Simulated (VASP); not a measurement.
The cell below is TiSe (P4/nmm, No. 129). The cell is taken from a cell listed in the Materials Project, as set up for an electronic-structure calculation.

```
Se Ti
1.0
     4.17836    0.00000    0.00000
     0.00000    4.17836    0.00000
     0.00000    0.00000    5.98442
Se Ti
2 2
Direct
  0.00000 0.50000 0.76056
  0.50000 0.00000 0.23944
  0.00000 0.00000 0.00000
  0.50000 0.50000 0.00000
```

Hard-sphere model; van der Waals radii (Alvarez): Se 1.82 Å, Ti 2.46 Å.

### Find the largest hole by geometry, and further ones that a grid search gives (radius above 0.15 Å; smaller ones may be missed, and maxima closer than 0.25 Å are merged).

| hole | site | x, y, z | radius (Å) | nearest atoms | shape |
| --- | --- | --- | --- | --- | --- |
| V1 | 8h | 0.075, 0.075, 0.500 | 0.56 | 2 Ti + 2 Se (then 2 Se) | 4-coordinate |
| V2 | 2c | 0.500, 0.000, 0.636 | 0.56 | 4 Ti + 1 Se | 5-coordinate |
| V3 | 8j | 0.845, 0.345, 0.411 | 0.46 | 2 Se + 2 Ti | distorted tetrahedral |

Nearest atoms are those whose sphere lies within 0.15 Å of the hole's sphere; in brackets, those within 0.5 Å. The largest sphere that fits anywhere has a diameter of 1.13 Å; the largest that can travel through the crystal, about 0.8 Å.

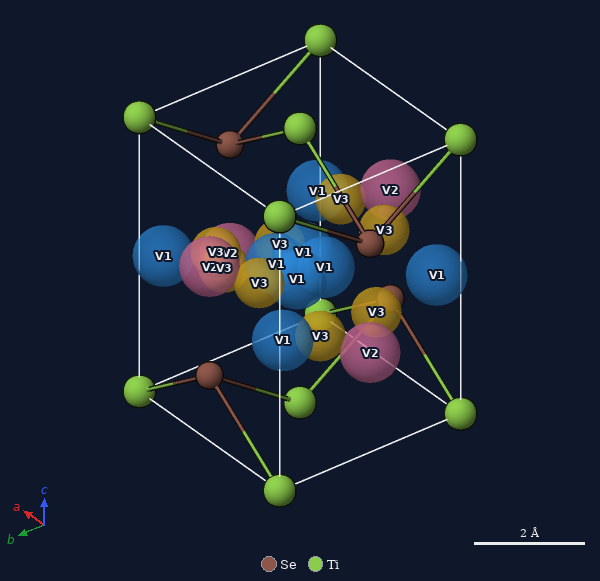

Translucent spheres (V1, V2, V3) fill the 3 holes listed first by a grid search for holes with a radius above 0.15 Å (the largest is sure; smaller ones may be missed, and maxima closer than 0.25 Å are merged) at their true size; atoms are drawn smaller than their model radii. View from a free direction.

Timing: the PBE single point behind this (4 atoms in its input) needed 1.7 min (wall time) on one MPI rank of Intel Xeon Platinum 8375C (Ice Lake). Launch command: `mpirun -np 1 vasp_std > vasp.out`. The host was shared, so the time is rough.
